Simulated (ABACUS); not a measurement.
**A series of single points on HoN**

System: HoN (2 atoms in the cell).
Method: Kohn-Sham DFT of a periodic cell, PBE, PseudoDojo NC SR 0.4.1 PBE standard, lanthanides 3+ (f in core), spin-polarised (ABACUS 3.10.1).

The 7 runs differ only in the geometry, by an even scaling of the cell at fixed fractional positions. The structure derives from an entry of the Crystallography Open Database.

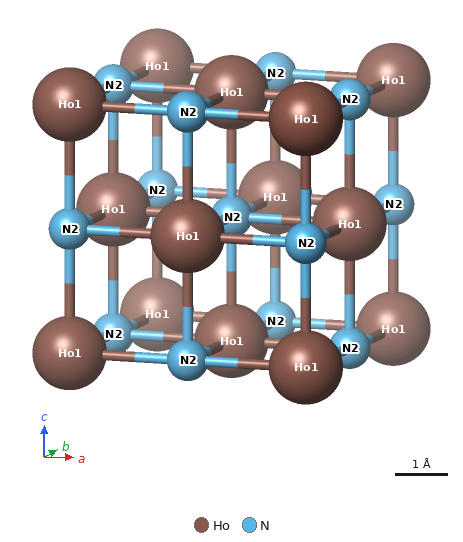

Figure 1. The structure of run 4 (ball-and-stick view of the cell 4 times as large as that of the calculation, set on its symmetry axes, seen slightly off an axis; atoms are numbered from 1 in the order of the input).

**The input of run 4**
```
INPUT_PARAMETERS
suffix              HoN
calculation         scf
basis_type          pw
pseudo_dir          ./
symmetry            1
dft_functional      pbe
ecutwfc             84
pseudo_rcut         10
nspin               2
nbands              12
ks_solver           dav
smearing_method     fd
smearing_sigma      0.00367493
scf_thr             1e-08
scf_nmax            100
mixing_type         broyden
mixing_beta         0.4
cal_force           1
cal_stress          1
kpar                4
```

**File STRU of run 4**
```
ATOMIC_SPECIES
Ho 164.9303 Ho.upf
N 14.0070 N.upf

LATTICE_CONSTANT
1.8897261246

LATTICE_VECTORS
0.0000000000 2.4350000000 2.4350000000
2.4350000000 0.0000000000 2.4350000000
2.4350000000 2.4350000000 0.0000000000

ATOMIC_POSITIONS
Direct

Ho
0.0
1
0.0000000000 0.0000000000 0.0000000000 1 1 1 mag 0

N
0.0
1
0.5000000000 0.5000000000 0.5000000000 1 1 1 mag 0
```

**File KPT of run 4**
```
K_POINTS
0
Gamma
9 9 9 0 0 0
```

Command:
```bash
OMP_NUM_THREADS=1 mpirun -np 4 abacus > log
```

Run 2 differs from it as follows:
```diff
-0.0000000000 2.4350000000 2.4350000000
-2.4350000000 0.0000000000 2.4350000000
-2.4350000000 2.4350000000 0.0000000000
+0.0000000000 2.4020905604 2.4020905604
+2.4020905604 0.0000000000 2.4020905604
+2.4020905604 2.4020905604 0.0000000000
```

**Results, with one run withheld**

```tsv
run	volume per atom (Å³)	free energy per atom, from the lowest run given (meV)	pressure (GPa)
1	13.571	24.70	10.58
2	13.860	?	?
3	14.149	1.49	2.56
4	14.438	0.00	−0.86
5	14.726	4.36	−3.95
6	15.015	14.01	−6.72
7	15.304	28.40	−9.22
```

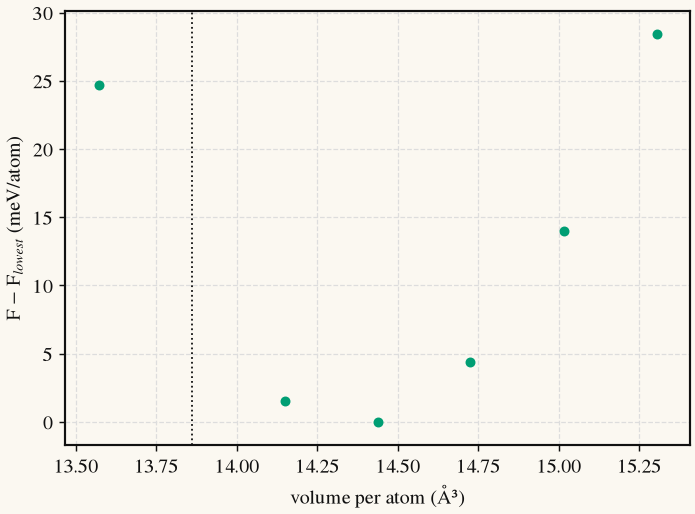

Figure 2. Free energy per atom of the runs given; the dotted line marks run 2.

Fit the runs given and predict run 2.

A cubic polynomial in V^(−2/3) (the Birch–Murnaghan form), fitted to the 6 runs given, misses them by at most 0.01 meV per atom. With x = V^(−2/3) − 0.16806 Å⁻², it reads F = 0.62047 − 1381.8 x + 5.8244e+05 x² + 3.7294e+05 x³ (meV per atom). At run 2 it gives 9.48 meV per atom, and the run itself gives 9.49. The slope of the fit gives a pressure −dF/dV of 6.36 GPa there, and the run prints 6.36 GPa. The fit has its minimum at 14.362 Å³ per atom, where V d²F/dV² gives 166 GPa: the bulk modulus at this level, since symmetry fixes the shape and the positions.

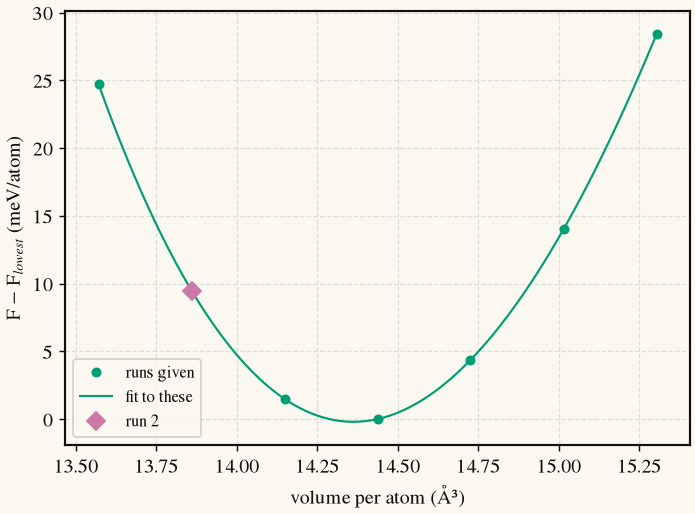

Figure 3. The fit and the withheld run.

**Some lines of the output (run 2)**
```
[...]
 E_Fermi        0.9830982795         13.3757382952
 E_Fermi        0.9550534548         12.9941688793
 E_Fermi        0.9576463700         13.0294473016
 E_Fermi        0.9598705382         13.0597086615
 E_Fermi        0.9596583658         13.0568219086
 E_Fermi        0.9600272395         13.0618406925
 E_Fermi        0.9600838586         13.0626110344
 E_Fermi        0.9601020703         13.0628588182
 E_KS(sigma->0) -109.3080382097      -1487.2121568532
 E_Fermi        0.9601098954         13.0629652830
 final etot is -1487.2125009 eV
 EFERMI = 13.062965283 eV
 TOTAL-PRESSURE: 63.591722 KBAR
 !FINAL_ETOT_IS -1487.2125008640321084 eV
```

Notes: Points of doubt noted for this run: f electrons in core.

Cost: 7 timed runs behind this (PBE equation of state; inputs of 2 atoms) took 12 to 14 s of wall time each (median 13 s), on 4 MPI ranks of Intel Xeon Platinum 8488C (Sapphire Rapids). The hosts were shared, so the times are rough.
